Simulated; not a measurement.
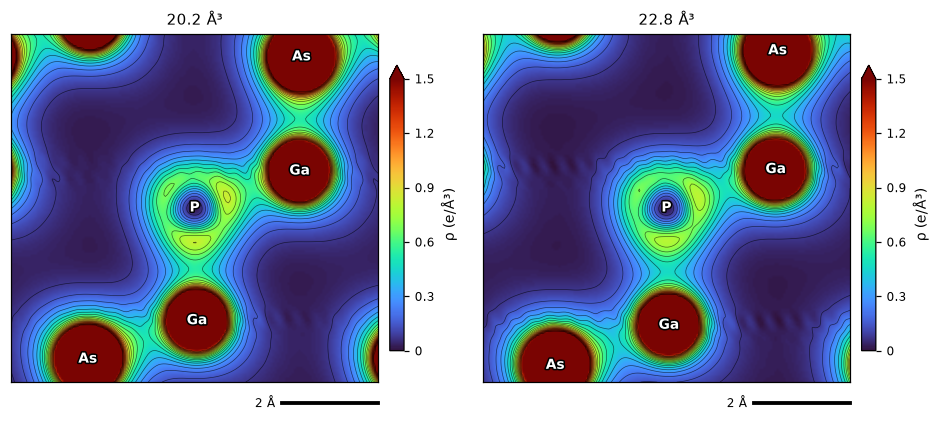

Ga2AsP. The valence charge density (pseudo) of cells scaled evenly to different volumes (given per atom above each panel), on the (101̄) plane of each (indices in the axes of the cell below), at one length scale and on one colour scale.

A structure from a database of computed crystals, not necessarily the ambient phase.

The calculation used an electronic-structure code, Kohn-Sham DFT of a periodic cell, PBEsol, built-in PAW.

Core electrons are frozen (PAW), and the valence fields are smoothed inside the atomic spheres.

The largest cell:

```cif
data_structure
_symmetry_space_group_name_H-M 'P 1'
_symmetry_Int_Tables_number 1
_cell_length_a 4.0073
_cell_length_b 6.9401
_cell_length_c 4.0073
_cell_angle_alpha 106.780
_cell_angle_beta 60.000
_cell_angle_gamma 106.780
_cell_volume 91.00
loop_
_atom_site_label
_atom_site_type_symbol
_atom_site_fract_x
_atom_site_fract_y
_atom_site_fract_z
_atom_site_occupancy
As1 As 0.87507 0.62520 0.87507 1
Ga1 Ga 0.49751 0.49253 0.49751 1
Ga2 Ga 0.00244 0.00733 0.00244 1
P1 P 0.37498 0.12494 0.37498 1
```

| volume (Å³/atom) | Ga–P contact in the plane (Å) | ρ at its midpoint (e/Å³) | pressure (GPa) | gap on the mesh (eV) | 
| --- | --- | --- | --- | --- |
| 20.17 | 2.311 | 0.589 | 4.9 | 1.20 | 
| 21.03 | 2.343 | ? | ? | ? | 
| 22.75 | 2.405 | 0.505 | −4.2 | 0.51 | 

### Estimate the missing row, and compare with the calculation.

Over the known rows ln ρ falls by 1.64 per Å of Ga–P distance (the line through the two), which gives 0.559 e/Å³ at 2.343 Å; the calculation gives 0.560 e/Å³. For the pressure, a straight line in volume between the neighbouring rows gives 1.9 GPa; the calculation gives 1.2, lower because pressure rises ever faster on compression. For the gap on the mesh, a straight line in volume between the neighbouring rows gives 0.97 eV; the calculation gives 1.06.

Time and hardware: 3 timed runs behind this (PBEsol single point; inputs of 4 atoms) took 13 to 15 s of wall time each, on one thread of Intel Xeon at 2.3 GHz. Launch command: `dft run input.yaml --threads 1 --pin off --max-ram 3584MiB --backend cpu --events-out ev --progress --plain --runs-dir out`. The hosts were shared, so the times are rough. The program was a development build.
